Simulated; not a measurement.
System: wurtzite MgSe, space group P6_3mc, 4 atoms in the cell. The cell is scaled at fixed shape and fractional positions. At 26.30 Å³/atom, a = 4.221 Å, c = 6.817 Å (hexagonal axes). Level of theory: PBE, built-in PAW set, no spin polarisation, no spin-orbit coupling, 7×7×4 k mesh, 420 eV cutoff, Fermi-Dirac smearing of 0.01 eV.

At 26.30 Å³/atom the lowest conduction level lies 2.67 eV (Γ) above the valence top at Γ.

How does this level move from 24.72 Å³/atom to 27.88 Å³/atom?

Answer. Γ falls by 0.52 eV. A straight line against ln V has a slope of −4.4 eV at Γ.

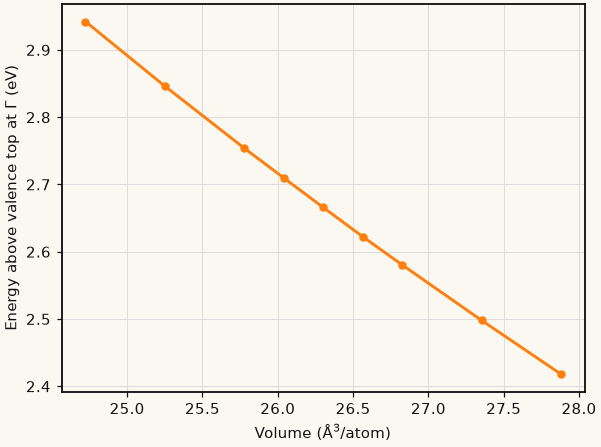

Lowest conduction level at Γ, counted from the valence-band top at Γ.

```csv
volume,Γ (eV),pressure (GPa)
24.72 Å³/atom,2.94,4.6
25.25 Å³/atom,2.85,3.3
25.78 Å³/atom,2.75,2.2
26.04 Å³/atom,2.71,1.6
26.30 Å³/atom,2.67,1.1
26.56 Å³/atom,2.62,0.6
26.83 Å³/atom,2.58,0.2
27.35 Å³/atom,2.50,−0.7
27.88 Å³/atom,2.42,−1.4
```

Spin-orbit coupling is left out, which matters for Se. LDA, GGA and most meta-GGA functionals understate gaps. The usual form of MgSe is rocksalt.

Time and hardware: 9 timed runs behind this (inputs of 4 atoms) took 5.6 to 54 s of wall time each (median 6.7 s), on one thread of various Arm Neoverse and Intel Xeon processors. The hosts were shared, and the program was a development build.
